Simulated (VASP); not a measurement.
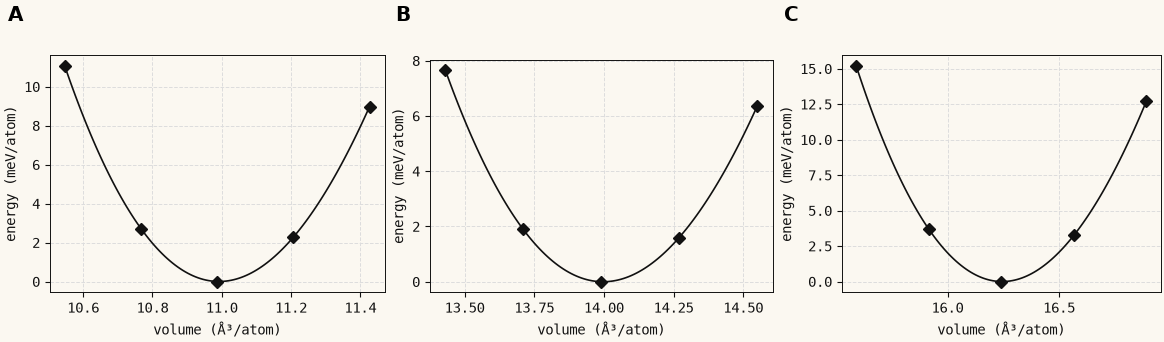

Each panel shows the energy against volume for one of these solids: Cu, I4/mmm (No. 139); Si, I4/mmm (No. 139); TiAu, Pm-3m (No. 221).

Method: plane-wave DFT, no spin polarisation; energies at scaled volumes of the given cell, shape and fractions fixed, counted from the fit's minimum, third-order Birch-Murnaghan fit (VASP 6.6.1). Level: LDA.

### Match the panels to the solids.

A is Cu (energy from 0.00 meV/atom to 11.05 meV/atom, V0 10.99 Å³/atom, B0 181 GPa); B is Si (energy from 0.00 meV/atom to 7.66 meV/atom, V0 14 Å³/atom, B0 99.7 GPa); C is TiAu (energy from 0.00 meV/atom to 15.17 meV/atom, V0 16.25 Å³/atom, B0 171 GPa).

For Cu, limits of the calculation: the atomic fractions, and in a volume scan the shape, are frozen while scaling, which makes layered, chain and framework solids too stiff.

For Si, limits of the calculation: the atomic fractions, and in a volume scan the shape, are frozen while scaling, which makes layered, chain and framework solids too stiff.

For TiAu, limits of the calculation: spin-orbit coupling left out, heavy elements.

Time and hardware: 15 timed runs behind this (LDA equation of state) took 5.2 to 45 s of wall time each (median 9 s), on one MPI rank of Intel Xeon Platinum 8259CL (Skylake/Cascade Lake) or Intel Xeon Platinum 8375C (Ice Lake). Launch command: `mpirun -np 1 vasp_std > vasp.out`. The hosts were shared with other jobs.
